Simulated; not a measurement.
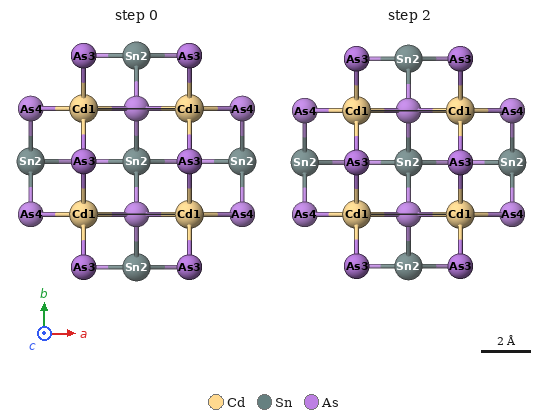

The structure of a crystal of CdSnAs₂ (set up in P-4m2) before (left) and after (right) a relaxation, at one scale.

Style: ball-and-stick. Shown: the cell of the calculation, along the c axis.

Method: DFT PBEsol, scalar-relativistic, plane waves, PAW. Set-up: plane-wave cutoff 420 eV; k-point mesh 10 × 10 × 8; occupations gaussian; smearing width 0.1 eV; no spin polarisation; cell and atoms relaxed; force threshold 0.005 eV/Å; at most 80 steps.

> What changed between the two?

The run was cut off at its time limit before it had confirmed the relaxation, so the last structure need not be the relaxed one. After 2 geometry steps the energy has fallen by 13.3 meV per atom. The largest force component goes from 0.15 to 0.032 eV/Å. The pressure goes from −2.47 to −0.11 GPa. The largest moves relative to the cell, 0.015 Å, are those of As3 and As4. As3 goes along −c. Cd and Sn stay in place. The drawn cell changes as follows: a = b 4.359 → 4.274 Å (−2.0 %), c 6.192 → 6.129 Å (−1.0 %); the volume changes by −4.9 %. Among the contacts that change: Cd1–As3 2.667 → 2.614 Å, Sn2–As3 2.680 → 2.644 Å. The space group stays P-4m2 (No. 115). The run took about 3 core-minutes on a shared host.
